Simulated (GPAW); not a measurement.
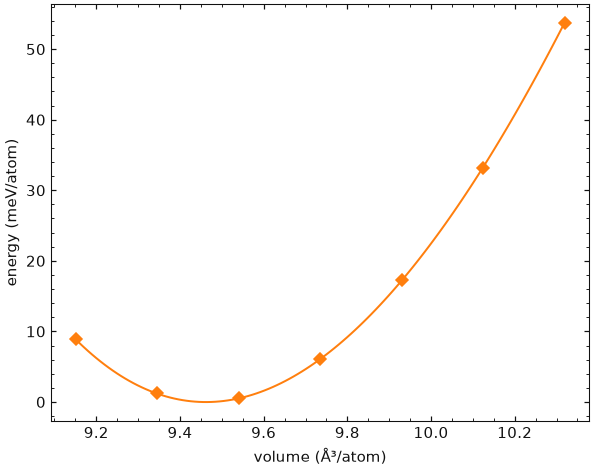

The plot gives the computed energy against volume for GaN, space group Fm-3m (No. 225).

Starting cell:
```xyz
2
Lattice="0.0000 2.1352 2.1352 2.1352 0.0000 2.1352 2.1352 2.1352 0.0000" Properties=species:S:1:pos:R:3 pbc="T T T"
Ga    0.0000    0.0000    0.0000
N     2.1352    2.1352    2.1352
```

Calculation (GPAW 26.7.0): PAW DFT in plane waves, on a grid or in atomic orbitals, no spin polarisation; energies at scaled volumes of the given cell, shape and fractions fixed, counted from the fit's minimum, third-order Birch-Murnaghan fit. Level: r2SCAN.

- k mesh: 11×11×11
- occupations: Fermi–Dirac
- smearing width: 0.05 eV
- potentials: GPAW PAW data sets (gpaw data 1.2.1)
- wave cutoff: 800 eV
- program settings: basis pw

From this curve and the settings, what does the calculation give for the pressure at the same points?

The pressure falls from 8.82 GPa at volume 9.15 Å³/atom to −18.99 GPa at 10.32 Å³/atom, and changes sign near 9.44 Å³/atom.

```
volume (Å³/atom)  pressure (GPa)
            9.15            8.82
            9.35            2.68
            9.54           -2.75
            9.73           -7.56
            9.93          -11.84
           10.12          -15.63
           10.32          -18.99
```

Limits of the calculation: the fit and the printed pressures may not fully agree, or the minimum may lie near the end of the range.

The r2SCAN equation of state behind this (2 atoms in its input) took 2.8 min on one thread of Arm Neoverse V2. The host was shared with other jobs, which can slow a run.
